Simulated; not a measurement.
System: RbSrCO₃F, space group P-6m2 (No. 187), 7 atoms in the cell, relaxed with r2SCAN; a = 5.291 Å, c = 4.794 Å (hexagonal axes). Starting point: PBE, built-in PAW set, no spin polarisation, no spin-orbit coupling, 6×6×4 k mesh, 420 eV cutoff, fixed occupations. Many-body step: G0W0 with empty bands 346, screening cutoff 120 eV and frequency treatment contour deformation.

In PBE the smallest gap over these k points is 4.25 eV, with direct gaps of 4.26 eV at Γ, 5.43 eV at A and 6.15 eV at K.

What does G0W0 give?

Answer. Over the k points that were corrected, the smallest gap goes from 4.25 eV in PBE (direct at Γ to within 0.02 eV) to 6.51 eV in G0W0 (direct at Γ to within 0.02 eV), a change of +2.26 eV (+53 %). Counted from the valence top, the lowest empty level moves by +2.26 eV at Γ, +3.25 eV at A and +2.60 eV at K; over the 16 points that were corrected the shifts run from +2.26 to +3.65 eV: a spread of 1.39 eV on a mean of 2.74 eV, so one scissor shift doesn't describe this level. Only two empty levels a point were corrected, so a higher one could drop under them. At K two empty levels change order: the one that is lowest in PBE moves by +3.37 eV. The top filled level also moves against the valence top, by −0.12 eV at H. The quasiparticle weight (renormalisation factor) lies between 0.79 and 0.88 for the top filled and first empty levels.

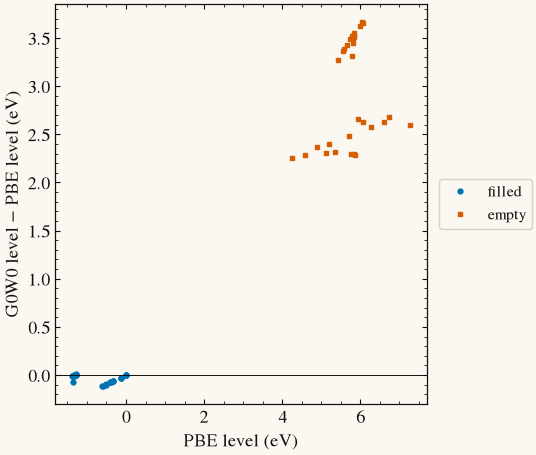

Change of each level from PBE to G0W0 against its PBE energy, both sets counted from their own valence top.

```csv
k point,PBE direct gap (eV),G0W0 direct gap (eV)
Γ,4.26,6.52
A,5.43,8.68
K,6.15,8.86
```

Bands, cutoffs and mesh are finite, so these values aren't at the basis limit.
